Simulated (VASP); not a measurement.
Geometry relaxation of Ir (part 2 of 2)

Ir (Fm-3m, 1 atom in the cell); Kohn-Sham DFT of a periodic cell, PBE with D3(BJ), VASP PAW PBE potentials, recommended, no spin polarisation (VASP 6.6.1); cutoff 600 eV, 10×10×10 k-mesh, fermi-dirac of 0.05 eV. The structure derives from an entry of the Crystallography Open Database.

Geometry of the input (Å; fractional positions):
```
0.0000  1.9156  1.9156
1.9156  0.0000  1.9156
1.9156  1.9156  0.0000
Ir 0.0000  0.0000  0.0000
```

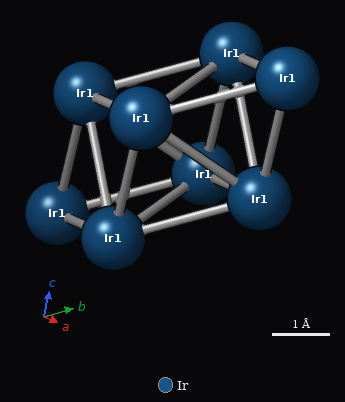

*The geometry at step 1 of the log (ball-and-stick view of the cell of the calculation, seen slightly off an axis; atoms are numbered from 1 in the order of the input).*

### Parts of OUTCAR, continued
```
  FORCE on cell =-STRESS in cart. coord.  units (eV):
  Direction    XX          YY          ZZ          XY          YZ          ZX
  --------------------------------------------------------------------------------------
  -------------------------------------------------------------------------------------
  Total       0.31632     0.31632     0.31632     0.00000    -0.00000     0.00000
  in kB      36.04876    36.04876    36.04876     0.00000    -0.00000     0.00000
  external pressure =       36.05 kB  Pullay stress =        0.00 kB

 VOLUME and BASIS-vectors are now :
 -----------------------------------------------------------------------------
  energy-cutoff  :      600.00
  volume of cell :       14.06
      direct lattice vectors                 reciprocal lattice vectors
     0.000000000  1.915600000  1.915600000    -0.261014826  0.261014826  0.261014826
     1.915600000  0.000000000  1.915600000     0.261014826 -0.261014826  0.261014826
     1.915600000  1.915600000  0.000000000     0.261014826  0.261014826 -0.261014826

 POSITION                                       TOTAL-FORCE (eV/Angst)
 -----------------------------------------------------------------------------------
      0.00000      0.00000      0.00000         0.000000      0.000000      0.000000
 -----------------------------------------------------------------------------------
    total drift:                               -0.000000      0.000000     -0.000000

  FREE ENERGIE OF THE ION-ELECTRON SYSTEM (eV)
  ---------------------------------------------------
  free  energy   TOTEN  =        -9.5818095607 eV

  energy  without entropy=       -9.5730310850  energy(sigma->0) =       -9.57742032

--------------------------------------- Ionic step        2  -------------------------------------------

 number of electron       9.0000000 magnetization

 E-fermi :   9.8010     XC(G=0): -13.7555     alpha+bet :-15.0984

 val. band max:        9.7907918277   @ k =  -0.3000   0.3000   0.1000
 cond. band min:       9.8068414795   @ k =   0.3000   0.3000   0.0000
 fundamental gap:      0.0160496518
 Fermi energy:         9.8010039099

 k-point     1 :       0.0000    0.0000    0.0000
  band No.  band energies     occupation
      1      -0.9628      2.00000
      2       6.0766      2.00000
      3       6.0766      2.00000
      4       6.0766      2.00000
      5       8.6060      2.00000
      6       8.6060      2.00000
      7      24.1308      0.00000
      8      29.4932      0.00000

 k-point     2 :       0.1000    0.0000    0.0000
  band No.  band energies     occupation
      1      -0.5429      2.00000
      2       5.8709      2.00000
      3       6.2477      2.00000
      4       6.2477      2.00000
      5       8.5078      2.00000
      6       8.5078      2.00000
      7      24.8225      0.00000
      8      27.6205      0.00000

 k-point     3 :       0.2000    0.0000    0.0000
  band No.  band energies     occupation
      1       0.5579      2.00000
      2       5.5475      2.00000
      3       6.5098      2.00000
      4       6.5098      2.00000
      5       8.5279      2.00000
      6       8.5279      2.00000
      7      24.7872      0.00000
      8      26.2033      0.00000

 k-point     4 :       0.3000    0.0000    0.0000
  band No.  band energies     occupation
      1       1.6715      2.00000
      2       5.9573      2.00000
      3       6.3872      2.00000
      4       6.3872      2.00000
      5       9.2006      1.99999
      6       9.2006      1.99999
      7      21.8071      0.00000
      8      25.6973      0.00000

 k-point     5 :       0.4000    0.0000    0.0000
  band No.  band energies     occupation
      1       2.0306      2.00000
      2       6.1068      2.00000
      3       6.1068      2.00000
      4       7.7169      2.00000
      5      10.1317      0.00268
      6      10.1317      0.00268
      7      18.4965      0.00000
      8      24.2054      0.00000

 [... the levels of 18 k-points are left out ...]

 k-point    24 :       0.4000    0.3000    0.0000
  band No.  band energies     occupation
      1       2.8077      2.00000
      2       3.5378      2.00000
      3       7.2271      2.00000
      4       8.9328      2.00000
      5      10.4495      0.00000
      6      10.5175      0.00000
      7      22.2388      0.00000
      8      24.4970      0.00000

 [... further k-points ...]

------------------------ aborting loop because EDIFF is reached ----------------------------------------

 Edisp (eV)   -0.70574

 E8    (eV) :    -0.3289

  FORCE on cell =-STRESS in cart. coord.  units (eV):
  Direction    XX          YY          ZZ          XY          YZ          ZX
  --------------------------------------------------------------------------------------
  -------------------------------------------------------------------------------------
  Total      -1.13671    -1.13671    -1.13671     0.00000     0.00000     0.00000
  in kB    -123.78969  -123.78969  -123.78969     0.00000     0.00000     0.00000
  external pressure =     -123.79 kB  Pullay stress =        0.00 kB

 VOLUME and BASIS-vectors are now :
 -----------------------------------------------------------------------------
  energy-cutoff  :      600.00
  volume of cell :       14.71
      direct lattice vectors                 reciprocal lattice vectors
     0.000000000  1.944832112  1.944832112    -0.257091600  0.257091600  0.257091600
     1.944832112 -0.000000000  1.944832112     0.257091600 -0.257091600  0.257091600
     1.944832112  1.944832112  0.000000000     0.257091600  0.257091600 -0.257091600

 POSITION                                       TOTAL-FORCE (eV/Angst)
 -----------------------------------------------------------------------------------
      0.00000      0.00000      0.00000         0.000000     -0.000000     -0.000000
 -----------------------------------------------------------------------------------
    total drift:                               -0.000000      0.000000     -0.000000

  FREE ENERGIE OF THE ION-ELECTRON SYSTEM (eV)
  ---------------------------------------------------
  free  energy   TOTEN  =        -9.5622886888 eV

  energy  without entropy=       -9.5529704278  energy(sigma->0) =       -9.55762956

--------------------------------------- Ionic step        3  -------------------------------------------

 number of electron       9.0000000 magnetization

 Free energy of the ion-electron system (eV)
  ---------------------------------------------------
  ext. energy  EPLUGINS =         0.00000000
  ---------------------------------------------------
  free energy    TOTEN  =        -8.85058005 eV

  energy without entropy =       -8.84169383  energy(sigma->0) =       -8.84613694

 E-fermi :  10.4228     XC(G=0): -13.9688     alpha+bet :-15.6517

 val. band max:       10.4111533421   @ k =  -0.3000   0.3000   0.1000
 cond. band min:      10.4322010832   @ k =  -0.4000   0.5000   0.1000
 fundamental gap:      0.0210477412
 Fermi energy:        10.4228087231

 k-point     1 :       0.0000    0.0000    0.0000
  band No.  band energies     occupation
      1      -0.7338      2.00000
      2       6.4825      2.00000
      3       6.4825      2.00000
      4       6.4825      2.00000
      5       9.1623      2.00000
      6       9.1623      2.00000
      7      24.6778      0.00000
      8      30.2541      0.00000

 k-point     2 :       0.1000    0.0000    0.0000
  band No.  band energies     occupation
      1      -0.2979      2.00000
      2       6.2635      2.00000
      3       6.6627      2.00000
      4       6.6627      2.00000
      5       9.0556      2.00000
      6       9.0556      2.00000
      7      25.4114      0.00000
      8      28.3601      0.00000

 k-point     3 :       0.2000    0.0000    0.0000
  band No.  band energies     occupation
      1       0.8367      2.00000
      2       5.9239      2.00000
      3       6.9381      2.00000
      4       6.9381      2.00000
      5       9.0724      2.00000
      6       9.0724      2.00000
      7      25.5130      0.00000
      8      26.9511      0.00000

 k-point     4 :       0.3000    0.0000    0.0000
  band No.  band energies     occupation
      1       1.9528      2.00000
      2       6.3726      2.00000
      3       6.8064      2.00000
      4       6.8064      2.00000
      5       9.7849      1.99999
      6       9.7849      1.99999
      7      22.6624      0.00000
      8      26.4640      0.00000

 k-point     5 :       0.4000    0.0000    0.0000
  band No.  band energies     occupation
      1       2.2819      2.00000
      2       6.5092      2.00000
      3       6.5092      2.00000
      4       8.2097      2.00000
      5      10.7774      0.00166
      6      10.7774      0.00166
      7      19.4513      0.00000
      8      24.8113      0.00000

 [... the levels of 18 k-points are left out ...]

 k-point    24 :       0.4000    0.3000    0.0000
  band No.  band energies     occupation
      1       3.0718      2.00000
      2       3.8043      2.00000
      3       7.7100      2.00000
      4       9.4994      2.00000
      5      11.1195      0.00000
      6      11.1684      0.00000
      7      23.1724      0.00000
      8      25.4272      0.00000

 [... further k-points ...]

------------------------ aborting loop because EDIFF is reached ----------------------------------------

 Edisp (eV)   -0.73268

 E8    (eV) :    -0.3417

  FORCE on cell =-STRESS in cart. coord.  units (eV):
  Direction    XX          YY          ZZ          XY          YZ          ZX
  --------------------------------------------------------------------------------------
  -------------------------------------------------------------------------------------
  Total      -0.00334    -0.00334    -0.00334     0.00000    -0.00000     0.00000
  in kB      -0.37662    -0.37662    -0.37662     0.00000    -0.00000     0.00000
  external pressure =       -0.38 kB  Pullay stress =        0.00 kB

 VOLUME and BASIS-vectors are now :
 -----------------------------------------------------------------------------
  energy-cutoff  :      600.00
  volume of cell :       14.19
      direct lattice vectors                 reciprocal lattice vectors
     0.000000000  1.921642860  1.921642860    -0.260194030  0.260194030  0.260194030
     1.921642860 -0.000000000  1.921642860     0.260194030 -0.260194030  0.260194030
     1.921642860  1.921642860  0.000000000     0.260194030  0.260194030 -0.260194030

 POSITION                                       TOTAL-FORCE (eV/Angst)
 -----------------------------------------------------------------------------------
      0.00000      0.00000      0.00000         0.000000      0.000000      0.000000
 -----------------------------------------------------------------------------------
    total drift:                               -0.000000      0.000000     -0.000000

  FREE ENERGIE OF THE ION-ELECTRON SYSTEM (eV)
  ---------------------------------------------------
  free  energy   TOTEN  =        -9.5832581628 eV

  energy  without entropy=       -9.5743719498  energy(sigma->0) =       -9.57881506

 reached required accuracy - stopping structural energy minimisation
```

### CONTCAR
```
Ir
   1.00000000000000
     0.0000000000000000    1.9216428597768802    1.9216428597768802
     1.9216428597768802   -0.0000000000000000    1.9216428597768802
     1.9216428597768802    1.9216428597768802    0.0000000000000000
  Ir
     1
Direct
     0.0000000000000000    0.0000000000000000    0.0000000000000000

  0.00000000E+00  0.00000000E+00  0.00000000E+00
```

### Trajectory as extended XYZ (Å, eV, eV/Å), 3 frames, from step=0 to step=2
```
1
Lattice="0.0000 1.9156 1.9156 1.9156 0.0000 1.9156 1.9156 1.9156 0.0000" Properties=species:S:1:pos:R:3:forces:R:3 step=0 energy=-9.58181
Ir    0.0000    0.0000    0.0000    0.0000   0.0000   0.0000
1
Lattice="0.0000 1.9448 1.9448 1.9448 -0.0000 1.9448 1.9448 1.9448 0.0000" Properties=species:S:1:pos:R:3:forces:R:3 step=1 energy=-9.56229
Ir    0.0000    0.0000    0.0000    0.0000   0.0000   0.0000
1
Lattice="0.0000 1.9216 1.9216 1.9216 -0.0000 1.9216 1.9216 1.9216 0.0000" Properties=species:S:1:pos:R:3:forces:R:3 step=2 energy=-9.58326
Ir    0.0000    0.0000    0.0000    0.0000   0.0000   0.0000
```

### Results in brief

| quantity | value |
| --- | --- |
| outcome | converged |
| space group (tolerance 0.01 Å) | Fm-3m (225) |
| electrons treated | 9 |
| free energy | −9.5833 eV |
| dispersion energy | −0.7327 eV |
| gap on the k-point mesh | none (metallic) |
| pressure | −0.04 GPa |
| final volume | 14.19 Å³ |
| largest force (length of the vector) at the end | under 0.001 eV/Å |
| final cell | a = 2.718 Å, b = 2.718 Å, c = 2.718 Å, α = 60.00°, β = 60.00°, γ = 60.00° |

### Remarks

Spin–orbit coupling is left out, which matters for Ir.

Hardware used: one MPI rank of Intel Xeon Platinum 8488C (Sapphire Rapids). The host was shared with other jobs.
